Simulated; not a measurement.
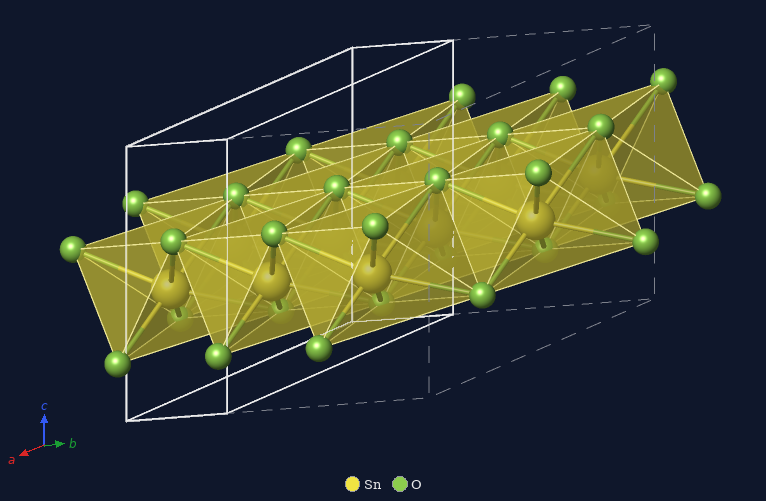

Drawn in the polyhedral manner and seen from a general direction. The picture spans 1×3×1 cells, one conventional unit cell being drawn with solid lines. Some atoms of the next cells are drawn as well.

SnO₂, space group Cm (No. 8), a = 5.60 Å, b = 3.23 Å, c = 5.15 Å, α = 90.00°, β = 111.25°, γ = 90.00°.

All computed values are from DFT LDA, scalar-relativistic, plane waves, PAW. Settings: E_cut = 420 eV, k-points about 0.19 Å⁻¹ apart, Gaussian smearing of 0.05 eV, no spin polarisation.

Question: What is the electronic character?

Answer: A semiconductor at this level, with a gap of 1.69 eV on the k-mesh (the true edges may lie between mesh points, so the gap can be somewhat smaller).

Question: Give the pressure and its sign.

Answer: The computed pressure is -4.5 GPa (stretched: it would shrink). The stress isn't hydrostatic: its largest component is 10.3 GPa in size.

It goes back to a structure listed in the Materials Project. The cell was then strained or its atoms displaced on purpose. An electronic-structure calculation with the program was run on it.

At this level of theory the cell isn't at rest (stretched, at -4 GPa and force components up to 3.1 eV/Å), so its distances can differ from those at equilibrium, the more so the softer the solid.

Run time: the LDA single point behind this (3 atoms in its input) took 38 s of wall time on one thread (processor not recorded). Command: `dft run input.yaml --threads 1 --pin off --max-ram 1228MiB --backend cpu --events-out ev --progress --plain --runs-dir out`. The program was a development build.
